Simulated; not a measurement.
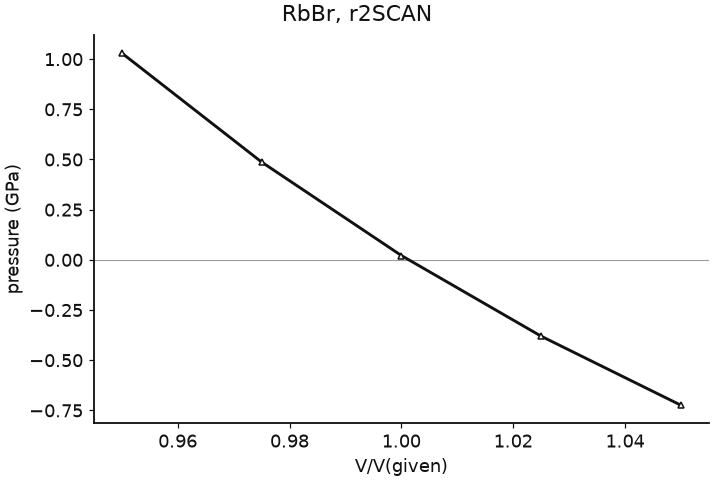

The figure shows the pressure against V/V(given) for RbBr, space group Pm-3m (No. 221).

Cell as given: a = 4.126 Å, b = 4.126 Å, c = 4.126 Å, α = 90.00°, β = 90.00°, γ = 90.00°; 2 atoms.

Method: periodic Kohn-Sham DFT of a crystal at fixed atoms, scaled to the stated factor times the given cell; pressure positive in compression. Level: r2SCAN.

- method: all-electron LAPW
- relativity: scalar
- k mesh: 7×7×7
- occupations: Fermi–Dirac
- smearing width: 0.03 eV
- basis error target: 1 (meV/atom)
- nucleus: Gaussian

V(given) is 35.12 Å³/atom.

Q: How does the pressure vary with V/V(given)?

A: It falls from 1.030 GPa at V/V(given) 0.950 to −0.725 GPa at 1.050, and changes sign near 1.001.

Q: What does the calculation give for the volume at zero pressure from a fit of the pressures?

A: 35.2 Å³/atom.

Q: What does the calculation give for the bulk modulus from that fit?

A: 17.3 GPa.

Run times: 5 timed runs behind this (inputs of 2 atoms) took 5.9 to 12 s of wall time each (median 6 s), on one thread (processor not recorded). The program was a development build.
